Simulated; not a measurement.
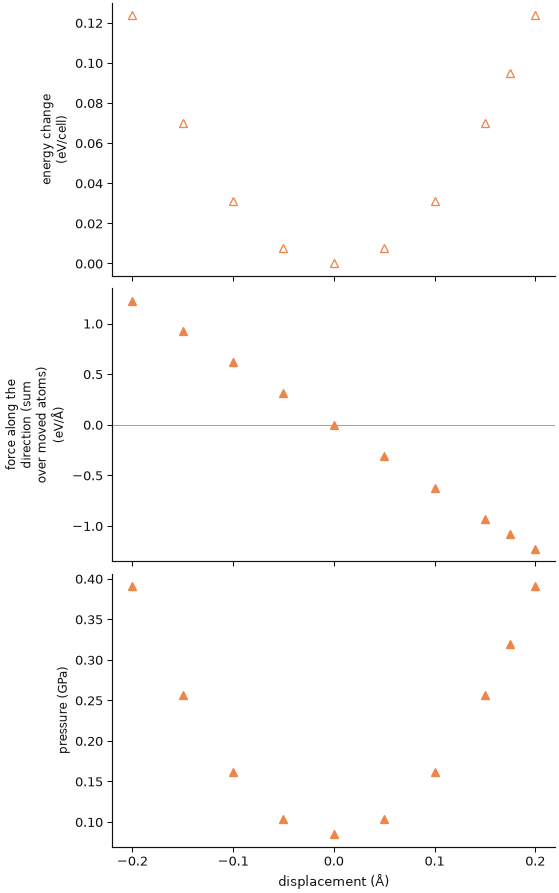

The plot gives the computed energy change, force along the direction (sum over moved atoms) and pressure against displacement for ScAl, space group Pm-3m (No. 221).

The given structure:
```yaml
crystal:
  lattice:
    - [-3.36910, 3.36910, 3.36910]
    - [3.36910, -3.36910, 3.36910]
    - [3.36910, 3.36910, -3.36910]
  atoms:
    - { symbol: Sc, position: [0.50000, 0.50000, 0.50000] }
    - { symbol: Sc, position: [0.00000, 0.00000, 0.50000] }
    - { symbol: Sc, position: [0.00000, 0.50000, 0.00000] }
    - { symbol: Sc, position: [0.50000, 0.00000, 0.00000] }
    - { symbol: Al, position: [0.50000, 0.00000, 0.50000] }
    - { symbol: Al, position: [0.00000, 0.50000, 0.50000] }
    - { symbol: Al, position: [0.00000, 0.00000, 0.00000] }
    - { symbol: Al, position: [0.50000, 0.50000, 0.00000] }
```

Method: one atom of a crystal moved along a line, all else fixed, by plane-wave density functional theory with PAW datasets, free energies less that of the undisturbed cell, pressure positive in compression; scalar-relativistic. Level: r2SCAN, no spin polarisation.

wave cutoff 500 eV; k mesh 12×12×12; occupations Gaussian; smearing width 0.15 eV; k shift (0, 0, 0) (mesh steps); start relaxed; moved atom 5; direction (0, 0, −1) (Cartesian unit vector).

The points at displacement −0.15, −0.05, 0.1 and 0.2 follow from computed ones by symmetry.

Question: Does the undistorted structure sit at the bottom of the curve?

Answer: Yes: the energy rises on both sides of the starting structure, which is therefore a minimum along this path.

Question: Read off the course of the force along the direction (sum over moved atoms).

Answer: It falls from 1.23 eV/Å at displacement −0.200 Å to −1.23 eV/Å at 0.200 Å, and changes sign near 0.000 Å.

Run times: 6 of the runs behind this (r2SCAN single point; inputs of 8 atoms) took 17 to 55 s of wall time each (median 43 s), on one thread of AMD EPYC 9R45 (Zen 5). Launch command: `dft run input.yaml --threads 1 --pin off --max-ram 2560MiB --backend cpu --events-out ev --progress --plain --runs-dir out`. The hosts were shared, and the program was a development build.
